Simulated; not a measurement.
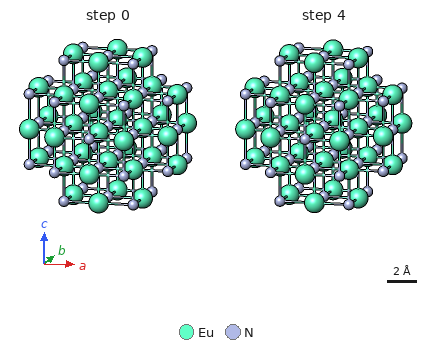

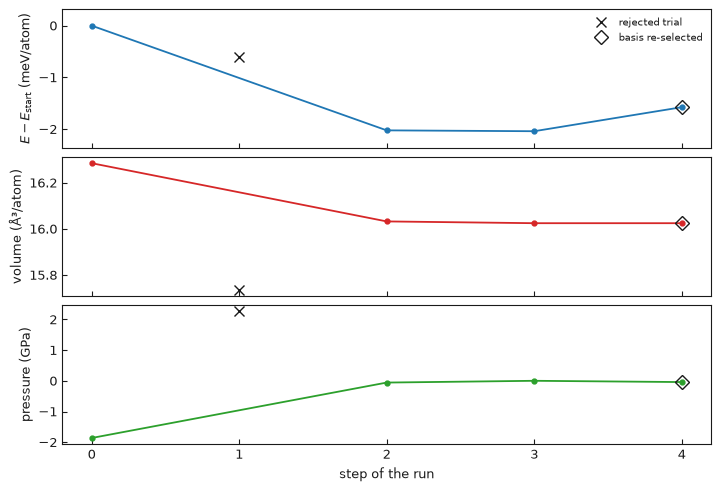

First and last geometry of a relaxation of solid EuN (set up in Fm-3m), with the history of the run. The picture is a ball-and-stick view of the conventional cell (4 times the calculation's cell), seen slightly off an axis. Lengths and directions refer to the drawn axes.

The calculation used an electronic-structure code, DFT PBE, scalar-relativistic, plane waves, PAW. Set-up: plane-wave cutoff 420 eV; k-point mesh 18 × 18 × 18; occupations gaussian; smearing width 0.1 eV; collinear spin; cell and atoms relaxed; force threshold 0.01 eV/Å; at most 80 steps.

Q: What do the curves and the structures tell?

A: It converged. Over 2 accepted moves (4 points after the start) the energy falls by 1.6 meV per atom. All forces vanish by symmetry, so only the cell relaxes. The pressure goes from −1.86 to −0.04 GPa. The line search rejected the trial step at point 1 of the run, counted from 0. At 1 point the geometry stayed and the basis and grid were re-selected for the new cell (energy shift of 0.5 meV per atom at most each time). The atoms keep their places relative to the cell (all moves are under 0.005 Å). The volume changes by −1.6 %, with a = b = c 5.069 → 5.042 Å (−0.5 %). Among the contacts that change: Eu–Eu 3.585 → 3.565 Å, Eu–N 2.535 → 2.521 Å. The space group stays Fm-3m (No. 225).

Limits of the set-up: 4f states are treated without a Hubbard U.

Timing: the PBE cell relaxation behind this (2 atoms in its input) needed 95 s of wall time on one thread of Arm Neoverse V1, with a peak memory of 0.49 GiB. Launch command: `dft run input.yaml --threads 1 --pin off --max-ram 2048MiB --backend cpu --events-out ev --progress --plain --runs-dir out`. The host was shared, so the time is rough. The program was a development build.
